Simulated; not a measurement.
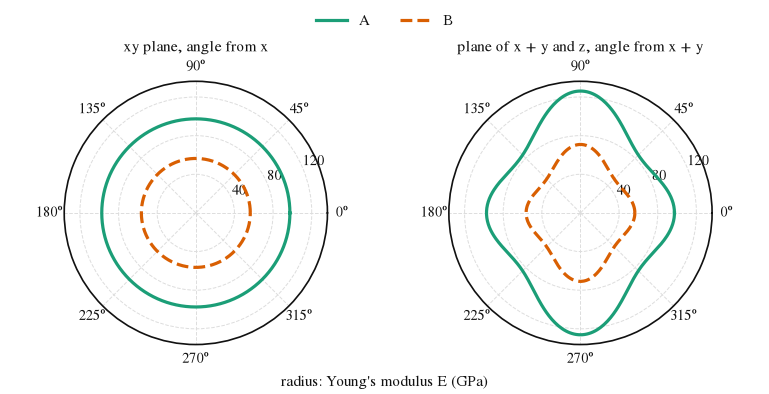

The figure compares two calculations of the directional Young's modulus. The first is for ZnS, space group P6_3mc (No. 186).

The given structure:
```xyz
4
Lattice="3.8110 0.0000 0.0000 -1.9055 3.3004 0.0000 0.0000 0.0000 6.2340" Properties=species:S:1:pos:R:3 pbc="T T T"
Zn    1.9055    1.1001    3.1170
Zn    0.0000    2.2003    0.0000
S     1.9055    1.1001    5.5171
S     0.0000    2.2003    2.4001
```

Computed with an electronic-structure code: plane-wave DFT, no spin polarisation; elastic constants in Voigt order on the axes of the given cell. Level: LDA.

- k mesh: 6×6×4
- occupations: fixed
- potentials: built-in PAW
- wave cutoff: 420 eV
- density cutoff: 1680 eV
- program settings: xc grid level 1

In the second, Zn is replaced by Cd on all its sites, which gives CdS in the same structure (cell of 25.12 Å³/atom against 19.60).

> Which of A and B is the second calculation, and what did the change do?

B. The bulk modulus falls from 67.5 to 53.1 GPa (−21 %), the shear modulus falls from 36.6 to 20.2 GPa (−45 %), the least Young's modulus over all directions falls from 83.8 to 49.0 GPa (−42 %) and the largest falls from 126.2 to 70.9 GPa (−44 %).

For both, limits of the calculation: cell stressed by over 3 GPa.

Cost: of two timed runs behind this (LDA elastic-constant; inputs of 4 atoms), the shorter needed 91 s of wall time and the longer 4.2 min, on 2 threads of Intel Xeon at 2.5 GHz (Skylake/Cascade Lake). Launch command: `dft run input.yaml --threads 2 --pin off --max-ram 5632MiB --backend cpu --events-out ev --progress --plain --runs-dir out`. The hosts were shared, so the times are rough. The program was a development build.
